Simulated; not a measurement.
# Calculations on ZrN

Part 1: One mode

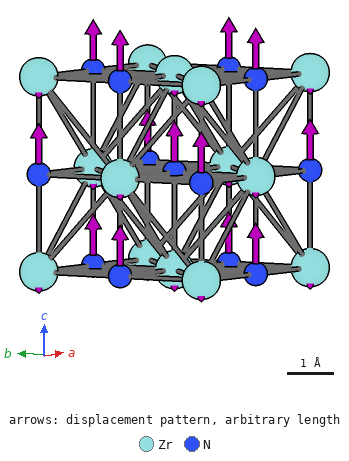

One vibrational mode of a crystal of ZrN relaxed at 50 GPa at the zone centre. The purple arrows give the relative displacements of the atoms. A ball-and-stick model of the conventional cell (4 times the calculation's cell), seen from a free direction. Lengths and directions refer to the drawn axes.

Level of theory: DFT LDA, scalar-relativistic, plane waves, PAW.

Input file:
```yaml
crystal:
  lattice:
    - [0.0, 2.1645134538, 2.1645134538]
    - [2.1645134538, 0.0, 2.1645134538]
    - [2.1645134538, 2.1645134538, 0.0]
  atoms:
    - { symbol: Zr, position: [0.0, 0.0, 0.0] }
    - { symbol: "N", position: [0.5, 0.5, 0.5] }
basis:
  ecutwfc: 420
kpoints:
  mp_grid: { grid: [16, 16, 16] }
hamiltonian:
  xc: lda
scf:
  occupations: { method: fermi_dirac, width: 0.15 }
output:
  eigenvalues: true
phonons:
  method: dfpt
  eigenvectors: true
```

Run as
```bash
dft run input.yaml --threads 1 --pin off --max-ram 3072MiB --backend cpu --events-out ev --progress --plain --runs-dir out
```

The frequencies depend somewhat on the k-mesh and the smearing.

**Describe the mode and give its frequency.**

This is the T₁u mode (triply degenerate; one member of the set is drawn) at 645 cm⁻¹, the only optical level, infrared-active by symmetry. The N sublattice moves against the Zr sublattice, along c; it stretches short N–Zr bonds (2.16 Å); the kinetic energy is shared as N 87 %, Zr 13 %. In this calculation the crystal has no gap, so free carriers would screen its infrared response.

Part 2: One mode

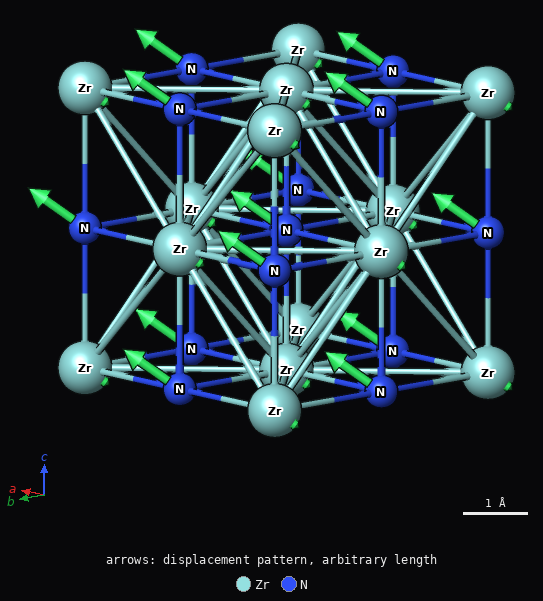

One vibrational mode of a crystal of ZrN relaxed at 4 GPa at the zone centre. The green arrows are the displacements of the atoms (eigenvector over the root of the mass), of arbitrary overall length and sign. A ball-and-stick model of the conventional cell (4 times the calculation's cell), seen from a free direction. Lengths and directions refer to the drawn axes.

The calculation used DFT PBEsol, scalar-relativistic, plane waves, PAW. Set-up: plane-wave cutoff 420 eV; k-point mesh 16 × 16 × 16; occupations fermi dirac; smearing width 0.15 eV; target pressure 4 GPa; no spin polarisation.

The frequencies depend somewhat on the k-mesh and the smearing.

### Describe the mode and give its frequency.

This is the T₁u mode (triply degenerate; one member of the set is drawn) at 513 cm⁻¹, the only optical level, infrared-active by symmetry. The N sublattice moves against the Zr sublattice, along [1 1 1]; the kinetic energy is shared as N 87 %, Zr 13 %. In this calculation the crystal has no gap, so free carriers would screen its infrared response.

Part 3: Softest mode

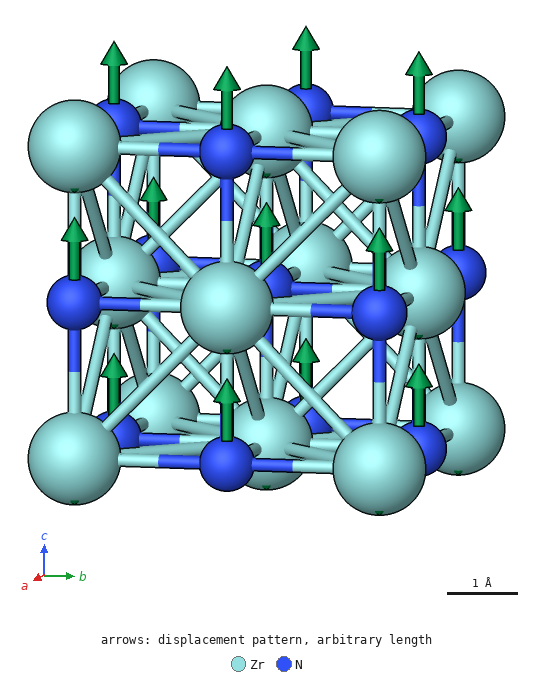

The lowest optical mode of crystalline ZrN relaxed at 2 GPa, space group Fm-3m (No. 225), at the zone centre. The green arrows are the displacements of the atoms (eigenvector over the root of the mass), of arbitrary overall length and sign. A ball-and-stick model of the conventional cell (4 times the calculation's cell), seen slightly off an axis. Lengths and directions refer to the drawn axes.

Computed with DFT LDA, scalar-relativistic, plane waves, PAW. Set-up: plane-wave cutoff 420 eV; k-point mesh 16 × 16 × 16; occupations fermi dirac; smearing width 0.15 eV; target pressure 2 GPa; no spin polarisation.

The frequencies depend somewhat on the k-mesh and the smearing.

Q: Is the structure stable against all modes at this point?

A: Yes: this softest mode has a real frequency, and so have all others here. That speaks for this wave vector alone: the rest of the zone isn't judged here. This is the T₁u mode (triply degenerate; one member of the set is drawn) at 518 cm⁻¹, the only optical level, infrared-active by symmetry. The N sublattice moves against the Zr sublattice, along c; it stretches short N–Zr bonds (2.26 Å); the kinetic energy is shared as N 87 %, Zr 13 %. In this calculation the crystal has no gap, so free carriers would screen its infrared response.

Wall times: LDA phonon run (2 runs), 64 to 66 s each; PBEsol phonon run, 71 s. They ran on one thread of Intel Xeon at 2.5 GHz (Skylake/Cascade Lake). The times give a sense of scale, and aren't a controlled comparison. The hosts were shared, and the program was a development build.
